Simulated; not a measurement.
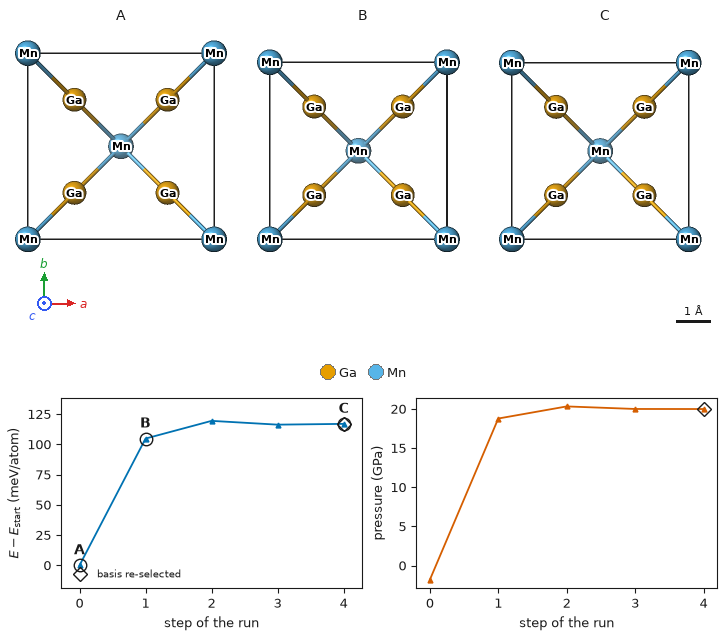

Frames of a relaxation of crystalline MnGa₄ (set up in Im-3m), marked on the history of the run. Style: ball-and-stick. Shown: the conventional cell (2 times the calculation's cell), along the c axis. Lengths and directions refer to the drawn axes.

The run lets cell and atoms move.

Level of theory: Kohn-Sham DFT of a periodic cell, PBEsol, built-in PAW.

Input
```yaml
crystal:
  lattice:
    - [-2.77186439, 2.77186439, 2.77186439]
    - [2.77186439, -2.77186439, 2.77186439]
    - [2.77186439, 2.77186439, -2.77186439]
  atoms:
    - { symbol: Ga, position: [0.5, 0.5, 0.5] }
    - { symbol: Ga, position: [0.5, 0.0, 0.0] }
    - { symbol: Ga, position: [0.0, 0.5, 0.0] }
    - { symbol: Ga, position: [0.0, 0.0, 0.5] }
    - { symbol: Mn, position: [0.0, 0.0, 0.0], spin: 4.0 }
hamiltonian:
  xc: pbesol
  pseudopotentials: { kind: paw }
magnetization:
  spin_polarized: true
kpoints:
  mp_grid: { grid: [7, 7, 7] }
scf:
  occupations: { method: fermi_dirac, width: 0.05 }
output:
  forces: true
  stress: true
  eigenvalues: true
relax:
  f_tol: 0.01
  max_steps: 40
  cell: { stress_tol: 0.05, p_target: 20.0 }
```

Run as
```bash
dft run input.yaml --threads 2 --pin off --max-ram 5632MiB --backend cpu --events-out ev --progress --plain --runs-dir out
```

**What happens along the run?**

The atoms keep their places relative to the cell (all moves are under 0.005 Å). Cell: a = b = c 5.544 → 5.262 Å (−5.1 %). Volume −14.5 %. Near-neighbour distances that change, for instance: Ga–Mn 2.401 → 2.279 Å. The space group stays Im-3m (No. 229). Over 3 accepted moves (4 points after the start) the energy rises by 117 meV per atom. With the target pressure of 20 GPa, the enthalpy E + pV changes by −191 meV per atom. All forces vanish by symmetry, so only the cell relaxes. Pressure: −1.81 GPa at the start and 19.99 GPa at the end. At 1 point the geometry stayed and the basis and grid were re-selected for the new cell (energy shift of 0.6 meV per atom at most each time). Cost: 2.3 min on 2 threads of Intel(R) Xeon(R) Processor @ 2.50GHz (Skylake/Cascade Lake), with other jobs on the host, peak memory 0.5 GiB. Energy changes below include the shifts from bases selected anew. From step 0 to 1: volume −13.9 %, energy +105 meV per atom. From step 1 to 4: volume −0.6 %, energy +12.1 meV per atom.
